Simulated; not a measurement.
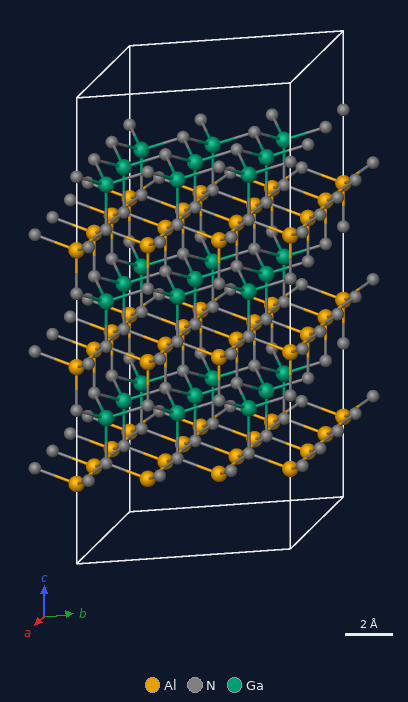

Fig. 1: The structure as given in the input (ball-and-stick view of the 3 × 3 repeat of the cell, with the vacuum cut short, seen slightly off an axis; bonded neighbours outside the cell are drawn too). An atom can appear more than once, as a periodic image.

AlGaN₂: single-point calculation (part 1 of 2)

AlGaN₂ (slab, 12 atoms in the cell), computed with DFT PBE, scalar-relativistic, plane waves, PAW, no spin polarisation.

The structure derives from a Materials Project entry. It belongs to a series of runs on one base structure; here: (0 0 1) slab cut from the bulk. Figures and captions count atoms from 1; the log counts them from 0 in places.

Output:
```
Engine: dft, aarch64-unknown-linux-gnu
Pseudopotentials: kind: paw
Pseudopotential: Al, paw, valence charge 3, recommended cutoff 420 eV (normal), Al.paw
Pseudopotential: N, paw, valence charge 5, recommended cutoff 420 eV (normal), N.paw
Pseudopotential: Ga, paw, valence charge 13, recommended cutoff 420 eV (normal), Ga.paw
Functional definition: PBE
  parameter kappa = 0.804
  parameter beta = 0.06672455060314922
  exchange = pbe_x(kappa = kappa, mu = beta*pi^2/3)
  correlation = pbe_c(beta = beta)
Crystal: 12 atoms, lattice volume = 248.544 Å³
Basis set: ecut = 420 eV, 4835 PW (Γ), exchange–correlation on 48×48×384 points (8 copies of the dense FFT grid, shifted against one another)
Bands: 51, of which v1, the nominal top of the filled ones, is band 39 counted from 1 (38 counted from 0)
Symmetry: 6 space group operations
Space group: P3m1 (ITA 156), of the structure as read, at distance tolerance 6.3e-5 Å
k-points: 12 of 81 (time reversal used)
Non-local potential: Al, projectors of the file, l = 0: 2, l = 1: 2, l = 2: 1
Non-local potential: N, projectors of the file, l = 0: 2, l = 1: 2, l = 2: 1
Non-local potential: Ga, projectors of the file, l = 0: 2, l = 1: 2, l = 2: 3, l = 3: 1
PAW form: soft (Blöchl's): semilocal exchange-correlation on the pseudo side does not see the compensation charge
PAW one-centre angular grid: Al, 110 points (default); XC on 64 Gauss nodes
PAW one-centre angular grid: N, 110 points (default); XC on 64 Gauss nodes
PAW one-centre angular grid: Ga, 590 points (default); XC on 64 Gauss nodes
Initial density: superposition of atomic densities (neutral atoms: chi_scale 0, normalization atom), corrected by the library's trained network
Initial wavefunctions: pseudopotential atomic-orbital guess
Functional: x = pbe(κ = 0.804, μ = 0.2195149727645171), c = pbe(β = 0.06672455060314922)
SCF iter   1: F=—  HF=-15272.502282 eV  |F-HF|=—  |Δ(HF+E_count)|=         —  Δρ=7.19e-3  dr2=2.48e0  ethr=1.77e-3  p=-0.160 e·Å  D=-1.17e-1 V/Å  ΔV_dip=3.33 eV  dr2_dipole=2.68e0  V_vac-E_F(+/−)=7.55/4.23 eV  ⟨swp⟩=8.8  Hψ=3054  notcnv=0  defer=34
efield: sawtooth ramp at fractional position 0.9800 (placed from the atoms, in the widest stretch of the axis that holds none; the zero of the levels goes with the place), width 0.0400; the density the first Hamiltonian is built on has a dipole p = -0.160 e·Å; the dipole correction subtracts the counter field D = -1.17e-1 V/Å, which shifts the + side's vacuum level by +3.33 eV against the − side's; the planar-averaged density in the ramp window peaks in size at 6.3e-5 e/Å³
preconditioner: auto → LDOS  [insulator: Δε(μ)=0.103 eV  Ē_g=14.501 eV  σ=0.050 eV  W_gap=0.62  n_scr=20 (ndim 8)  ℏωp=20.8 eV  f_vac=0.410  D(μ)=9.99/eV (n_scr^D=102)  ε∞_Penn≈3.1  β→1.0]
SCF iter   2: F=—  HF=-15273.373121 eV  |F-HF|=—  |Δ(HF+E_count)|=   8.71e-1  Δρ=4.14e-2  dr2=1.05e2  ethr=1.77e-3  p=-0.235 e·Å  D=-1.71e-1 V/Å  ΔV_dip=4.88 eV  dr2_dipole=1.14e2  V_vac-E_F(+/−)=7.69/2.81 eV  ⟨swp⟩=2.8  Hψ=918  notcnv=0  defer=77  recentre
SCF iter   3: F=—  HF=-15272.531869 eV  |F-HF|=—  |Δ(HF+E_count)|=   8.41e-1  Δρ=7.03e-3  dr2=2.90e0  ethr=1.77e-3  p=-0.149 e·Å  D=-1.09e-1 V/Å  ΔV_dip=3.10 eV  dr2_dipole=3.18e0  V_vac-E_F(+/−)=7.56/4.45 eV  ⟨swp⟩=2.2  Hψ=795  notcnv=0  defer=46
SCF iter   4: F=—  HF=-15272.479604 eV  |F-HF|=—  |Δ(HF+E_count)|=   5.23e-2  Δρ=6.22e-3  dr2=2.27e0  ethr=1.77e-3  p=-0.162 e·Å  D=-1.18e-1 V/Å  ΔV_dip=3.35 eV  dr2_dipole=2.50e0  V_vac-E_F(+/−)=7.57/4.21 eV  ⟨swp⟩=1.1  Hψ=709  notcnv=0  defer=47
SCF iter   5: F=—  HF=-15272.487780 eV  |F-HF|=—  |Δ(HF+E_count)|=   8.18e-3  Δρ=8.22e-3  dr2=3.47e0  ethr=1.77e-3  p=-0.176 e·Å  D=-1.28e-1 V/Å  ΔV_dip=3.66 eV  dr2_dipole=3.82e0  V_vac-E_F(+/−)=7.61/3.96 eV  ⟨swp⟩=1.1  Hψ=541  notcnv=0  defer=47
SCF iter   6: F=—  HF=-15272.468386 eV  |F-HF|=—  |Δ(HF+E_count)|=   1.94e-2  Δρ=3.81e-3  dr2=7.66e-1  ethr=1.77e-3  p=-0.168 e·Å  D=-1.22e-1 V/Å  ΔV_dip=3.49 eV  dr2_dipole=8.42e-1  V_vac-E_F(+/−)=7.60/4.12 eV  ⟨swp⟩=1.0  Hψ=665  notcnv=0  defer=56
SCF iter   7: F=—  HF=-15272.463057 eV  |F-HF|=—  |Δ(HF+E_count)|=   5.33e-3  Δρ=1.03e-3  dr2=5.31e-2  ethr=9.82e-4  p=-0.161 e·Å  D=-1.17e-1 V/Å  ΔV_dip=3.33 eV  dr2_dipole=5.73e-2  V_vac-E_F(+/−)=7.62/4.28 eV  ⟨swp⟩=1.3  Hψ=583  notcnv=0  defer=66
SCF iter   8: F=—  HF=-15272.462972 eV  |F-HF|=—  |Δ(HF+E_count)|=   8.47e-5  Δρ=6.08e-4  dr2=1.41e-2  ethr=6.81e-5  p=-0.159 e·Å  D=-1.16e-1 V/Å  ΔV_dip=3.31 eV  dr2_dipole=1.45e-2  V_vac-E_F(+/−)=7.62/4.31 eV  ⟨swp⟩=1.0  Hψ=537  notcnv=0  defer=69
SCF iter   9: F=—  HF=-15272.462812 eV  |F-HF|=—  |Δ(HF+E_count)|=   1.60e-4  Δρ=2.41e-4  dr2=1.08e-3  ethr=1.81e-5  p=-0.159 e·Å  D=-1.16e-1 V/Å  ΔV_dip=3.31 eV  dr2_dipole=8.07e-4  V_vac-E_F(+/−)=7.63/4.32 eV  ⟨swp⟩=1.0  Hψ=537  notcnv=0  defer=69
SCF iter  10: F=—  HF=-15272.463438 eV  |F-HF|=—  |Δ(HF+E_count)|=   6.26e-4  Δρ=1.90e-3  dr2=1.96e-1  ethr=1.38e-6  p=-0.158 e·Å  D=-1.15e-1 V/Å  ΔV_dip=3.28 eV  dr2_dipole=2.18e-1  V_vac-E_F(+/−)=7.63/4.35 eV  ⟨swp⟩=2.0  Hψ=655  notcnv=0  defer=69
SCF iter  11: F=—  HF=-15272.463055 eV  |F-HF|=—  |Δ(HF+E_count)|=   3.84e-4  Δρ=1.19e-3  dr2=7.54e-2  ethr=1.38e-6  p=-0.159 e·Å  D=-1.16e-1 V/Å  ΔV_dip=3.30 eV  dr2_dipole=8.39e-2  V_vac-E_F(+/−)=7.63/4.34 eV  ⟨swp⟩=1.0  Hψ=537  notcnv=0  defer=69
SCF iter  12: F=—  HF=-15272.462819 eV  |F-HF|=—  |Δ(HF+E_count)|=   2.36e-4  Δρ=1.99e-4  dr2=2.63e-3  ethr=1.38e-6  p=-0.160 e·Å  D=-1.16e-1 V/Å  ΔV_dip=3.32 eV  dr2_dipole=2.76e-3  V_vac-E_F(+/−)=7.63/4.32 eV  ⟨swp⟩=1.0  Hψ=537  notcnv=0  defer=69
SCF iter  13: F=—  HF=-15272.462846 eV  |F-HF|=—  |Δ(HF+E_count)|=   2.74e-5  Δρ=5.24e-4  dr2=1.28e-2  ethr=1.38e-6  p=-0.159 e·Å  D=-1.16e-1 V/Å  ΔV_dip=3.30 eV  dr2_dipole=1.42e-2  V_vac-E_F(+/−)=7.63/4.33 eV  ⟨swp⟩=1.0  Hψ=537  notcnv=0  defer=69  recentre
SCF iter  14: F=—  HF=-15272.462805 eV  |F-HF|=—  |Δ(HF+E_count)|=   4.11e-5  Δρ=6.91e-5  dr2=5.98e-5  ethr=1.38e-6  p=-0.160 e·Å  D=-1.16e-1 V/Å  ΔV_dip=3.31 eV  dr2_dipole=4.13e-5  V_vac-E_F(+/−)=7.64/4.32 eV  ⟨swp⟩=1.0  Hψ=537  notcnv=0  defer=69
SCF iter  15: F=—  HF=-15272.462757 eV  |F-HF|=—  |Δ(HF+E_count)|=   4.80e-5  Δρ=4.41e-5  dr2=1.66e-5  ethr=7.67e-8  p=-0.160 e·Å  D=-1.16e-1 V/Å  ΔV_dip=3.31 eV  dr2_dipole=7.86e-6  V_vac-E_F(+/−)=7.64/4.32 eV  ⟨swp⟩=1.3  Hψ=618  notcnv=0  defer=71
SCF iter  16: F=—  HF=-15272.462758 eV  |F-HF|=—  |Δ(HF+E_count)|=   7.50e-7  Δρ=3.64e-5  dr2=1.58e-5  ethr=2.13e-8  p=-0.160 e·Å  D=-1.16e-1 V/Å  ΔV_dip=3.31 eV  dr2_dipole=1.33e-5  V_vac-E_F(+/−)=7.64/4.32 eV  ⟨swp⟩=1.4  Hψ=558  notcnv=0  defer=71
SCF iter  17: F=—  HF=-15272.462758 eV  |F-HF|=—  |Δ(HF+E_count)|=   3.84e-7  Δρ=1.77e-5  dr2=4.19e-6  ethr=2.03e-8  p=-0.160 e·Å  D=-1.16e-1 V/Å  ΔV_dip=3.31 eV  dr2_dipole=2.47e-6  V_vac-E_F(+/−)=7.64/4.32 eV  ⟨swp⟩=1.0  Hψ=537  notcnv=0  defer=71
SCF iter  18: F=—  HF=-15272.462759 eV  |F-HF|=—  |Δ(HF+E_count)|=   5.86e-7  Δρ=1.53e-5  dr2=1.04e-6  ethr=5.37e-9  p=-0.160 e·Å  D=-1.16e-1 V/Å  ΔV_dip=3.31 eV  dr2_dipole=2.01e-8  V_vac-E_F(+/−)=7.64/4.32 eV  ⟨swp⟩=1.2  Hψ=539  notcnv=0  defer=71
SCF iter  19: F=—  HF=-15272.462759 eV  |F-HF|=—  |Δ(HF+E_count)|=   3.98e-7  Δρ=9.50e-6  dr2=4.81e-7  ethr=1.34e-9  p=-0.160 e·Å  D=-1.16e-1 V/Å  ΔV_dip=3.31 eV  dr2_dipole=8.54e-8  V_vac-E_F(+/−)=7.64/4.32 eV  ⟨swp⟩=2.0  Hψ=693  notcnv=0  defer=71
SCF iter  20: F=—  HF=-15272.462760 eV  |F-HF|=—  |Δ(HF+E_count)|=   2.64e-7  Δρ=6.68e-6  dr2=2.60e-7  ethr=6.17e-10  p=-0.160 e·Å  D=-1.16e-1 V/Å  ΔV_dip=3.31 eV  dr2_dipole=4.93e-8  V_vac-E_F(+/−)=7.64/4.32 eV  ⟨swp⟩=2.2  Hψ=745  notcnv=0  defer=71
SCF iter  21: F=-15272.462760 eV  HF=-15272.462760 eV  |F-HF|=4.89e-8  |Δ(HF+E_count)|=   1.60e-7  Δρ=3.60e-6  dr2=5.57e-8  ethr=1.28e-10  p=-0.160 e·Å  D=-1.16e-1 V/Å  ΔV_dip=3.31 eV  dr2_dipole=4.74e-9  V_vac-E_F(+/−)=7.64/4.32 eV  ⟨swp⟩=24.4  Hψ=5978  notcnv=0
SCF 1 converged in 21 iterations: F = -15272.462760 eV  dr2 = 5.57e-8
  greatest PAW one-centre occupation: 0.995 electrons in one spin orbital (limit 2), on the Ga atom at site 6 (counted from 0), in its partial waves of l = 2
```

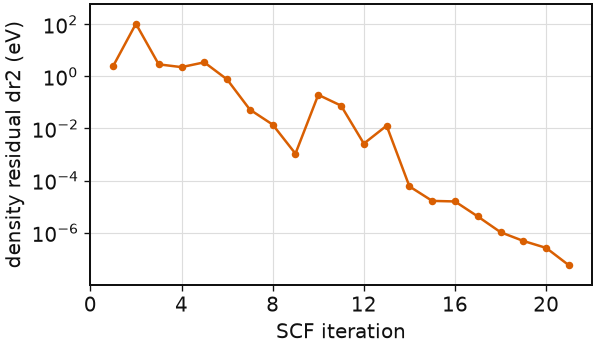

Fig. 2: Convergence of the self-consistent field: density residual dr2 against the SCF iteration. The residual falls unevenly and jumps up by a factor of two or more 3 times on the way down.

```
WARN: The output density's exchange-correlation potential varies sharply where the density is thin. Do not read a vacuum level from v_tot or v_xc, or from such a field of the output density. On a cell that repeats whose density bears no net charge and no dipole along the vacuum's axis use v_es (v_loc + v_h of the components); under efield.dipole_correction with no amplitude use v_es + v_field, which holds any external_charges[].barrier, or the levels of the report's work_function block, which leave it out; under a non-zero efield.amplitude the vacuum is tilted and has no level; on a cell that repeats and bears such a dipole with no correction it is tilted too, and efield.dipole_correction with no amplitude gives each side of its ramp a level where efield: is served; in a cell that repeats whose density bears a net charge (total_charge, or a fill off its count) it is curved and has none; of a slab under crystal.periodic whose density bears no net charge use v_es, which has a level on each side, short of where the two are joined; of another it falls or rises all the way out and has none; of a slab beside external_charges read slab_vacuum_level instead, which it has where they leave it neutral. The grid or the basis barely resolves most such structure, and the values can differ between equally converged runs; as a rule a tighter scf.convergence.dr2_threshold does not remove it. Where the density itself ripples (under the LDA too) a higher basis.ecutwfc lessens it. The files hold the spikes' plane waves up to the density's cutoff. Files: v_tot_of_output_density and the like, and their columns of v_z.tsv (output.write_potential); v_xc_of_output_density and the like, and their columns of v_comp_z.tsv (output.write_potential_components). Measured: with its Gaussian average of σ = 0.25 Å subtracted twice, the exchange-correlation potential is over 0.1 eV at 71 of the grid points where the equally averaged density (valence and model cores) is under 1e-3 e/Å³, and 0.586 eV at the most among them, at an averaged density of 4.2e-7 e/Å³. The input density's (outcome.potential() and, of a run that writes arrays, v_tot and v_xc) is over 0.1 eV, so measured, at 599 points of its own thin density, 0.197 eV at the most. See output.write_potential in the manual, Limitations
SCF converged after 21 iterations
Free energy (F): -15272.462760 eV
Harris-Foulkes:  -15272.462760 eV  (|F-HF|=4.89e-8)
Internal energy: -15272.443060 eV  (E = F + TS)
E sigma→0 (E₀):  -15272.452910 eV
Entropy (-TS):   -0.019700 eV (-1.642 meV/atom)
Fermi energy:    2.448843 eV
Dipole field:    D = -0.116258 V/Å  (p = -0.159684 e·Å, saw-weighted, corrected)
Work function:   Φ+ = 7.6390 eV   Φ− = 4.3232 eV
Levels:          The Fermi level and band energies are counted from a zero that moves with the ramp; work functions are not
```

Time and hardware: the PBE single point behind this (12 atoms in its input) needed 34 s on one thread of Arm Neoverse V1, with a peak memory of 0.47 GiB. Command: `dft run input.yaml --threads 1 --pin off --max-ram 2560MiB --backend cpu --events-out ev --progress --plain --runs-dir out`. The host was shared, and the program was a development build.
